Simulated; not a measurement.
Cell and atoms:

Space group Fm-3m (No. 225). a = 10.914 Å, b = 10.914 Å, c = 10.914 Å, α = 90.00°, β = 90.00°, γ = 90.00°
```
atom  site  symmetry       x       y       z
  Cs    8c      -43m  0.2500  0.2500  0.7500
  Na    4b      m-3m  0.5000  0.0000  0.0000
   Y    4a      m-3m  0.0000  0.0000  0.0000
  Cl   24e      4m.m  0.2425  0.0000  0.0000
```

> Interpret the file: composition, symmetry and coordination.

The material is Cs2NaYCl6. The atoms follow space group Fm-3m (No. 225); the Bravais lattice is face-centred cubic. The structure is of the kind named double perovskite (elpasolite, K₂NaAlF₆ type). Counting shared atoms by their share gives 8 Cs, 4 Na, 4 Y, 24 Cl, or 40 atoms. The polyhedra are NaCl6 octahedra and YCl6 octahedra; they share corners. The coordination shell of Cs holds twelve Cl in a cuboctahedral arrangement at 3.86 Å. The Na atoms are each bonded to six Cl in an octahedral arrangement at 2.81 Å. Y is coordinated by six Cl in an octahedral arrangement at 2.65 Å. The neighbours of Cl are four Cs, one Na and one Y in a distorted octahedral arrangement (3.86 Å to Cs, 2.81 Å to Na, 2.65 Å to Y). With all bonds counted the structure is a three-dimensional framework. Leaving out the bonds to Cs and Na, what remains is separate YCl6 groups.

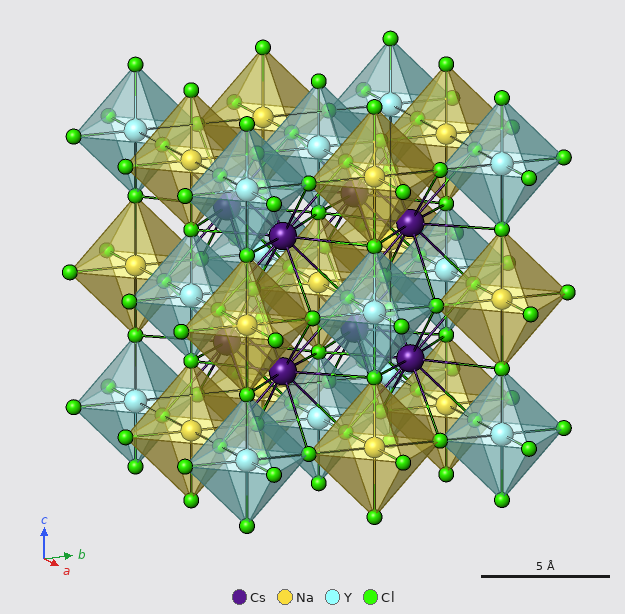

The structure above is drawn in polyhedral style and viewed slightly off an axis. One conventional unit cell is outlined, and atoms on its boundary appear in each equivalent place. Some atoms of the next cells are drawn as well. Colours: caesium purple, sodium yellow, yttrium light teal, chlorine green.

The cell started as a structure listed in the Materials Project. Earlier steps of the study may have refined or changed the cell and positions. A calculation with the program used it as input.

The PBEsol single point behind this (10 atoms in its input) took 14 s (wall time) on 8 threads of AMD EPYC (Zen 3), with a peak memory of 1 GiB. The command was `dft run input.yaml --threads 8 --pin off --max-ram 14336MiB --backend cpu --events-out ev --progress --plain --runs-dir out`. The host was shared, so the time is rough. The program was a development build.
